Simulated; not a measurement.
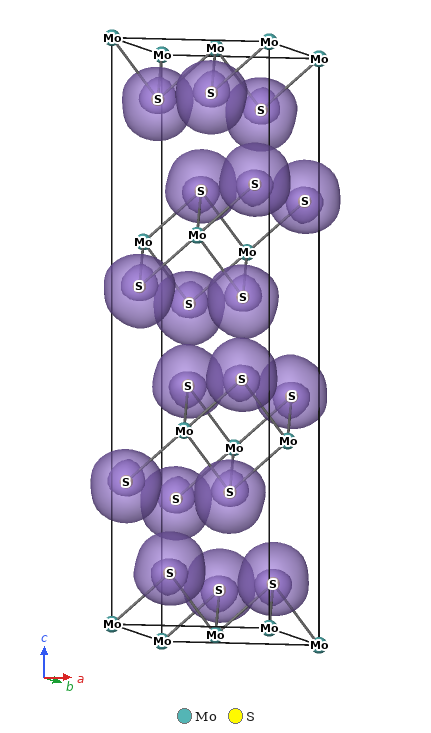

Figure 1: MoS$_{2}$. Isosurface of the ELF at 0.7 (purple), seen at an oblique angle. Only the valence region is drawn (cores and ρ < 0.01 e/Å³ removed). Sticks mark near contacts.

Space group C2/m; computed without spin polarisation.

All numbers below come from DFT PBE+D3(BJ), scalar-relativistic, plane waves, PAW.

Input file:

```
crystal:
  lattice:
    - [-3.1342106946, 0.0, 0.0]
    - [-1.5671053473, -2.7143060823, 0.0]
    - [-1.7629935157, -1.0178647809, 17.8635570258]
  atoms:
    - { symbol: Mo, position: [0.6041604167, 0.6041604167, 0.1666833333] }
    - { symbol: Mo, position: [0.68749375, -0.31250625, 0.83335] }
    - { symbol: Mo, position: [0.1458270833, 0.1458270833, 0.5000166667] }
    - { symbol: S, position: [0.3205195585, 0.3205195585, 0.9230589552] }
    - { symbol: S, position: [-0.2211471082, 0.7788528918, 0.5897256219] }
    - { symbol: S, position: [0.2371862251, 0.2371862251, 0.2563922885] }
    - { symbol: S, position: [0.5128012749, 0.5128012749, 0.4103077115] }
    - { symbol: S, position: [0.9711346082, -0.0288653918, 0.0769743781] }
    - { symbol: S, position: [0.0544679415, 0.0544679415, 0.7436410448] }
basis:
  ecutwfc: 420
kpoints:
  mp_grid: { grid: [14, 14, 3] }
hamiltonian:
  xc: pbe
  dispersion: d3bj
scf:
  occupations: { method: gaussian, width: 0.15 }
output:
  forces: true
  stress: true
  eigenvalues: true
  write_density: true
  write_potential: true
  elf: true
  volumetric_format: npy
```

Launched as:

```sh
dft run input.yaml --threads 4 --pin off --max-ram 8192MiB --backend cpu --events-out ev --progress --plain --runs-dir out
```

Below, planes, directions and counts refer to the conventional cell (a = 5.43 Å, b = 3.13 Å, c = 17.98 Å, α = 90.00°, β = 96.50°, γ = 90.00°).

Identify the bonds, lone pairs and shells in this picture.

At this value the surface marks out twelve regions wrapped around S (the valence shell of each), counted in one cell of 18 atoms. Regions shared between cells count once. Along the contacts the grid gives the following. Mo–S (2.42 Å): the ELF peaks at about 0.85 in the valence shell of S, 0.8 Å from its nucleus, and is about 0.40 at the midpoint.

Does the calculation make it a metal, or give it a gap?

It has no gap at the Fermi level in this calculation; for some compounds with open d or f shells that is a failure of the functional, or of the magnetic order tried, and not a property.

Timing: the PBE+D3(BJ) single point behind this (9 atoms in its input) took 28 s (wall time) on 4 threads of Intel Xeon at 2.7 GHz, with a peak memory of 1.1 GiB. The host was shared, so the time is rough. The program was a development build.
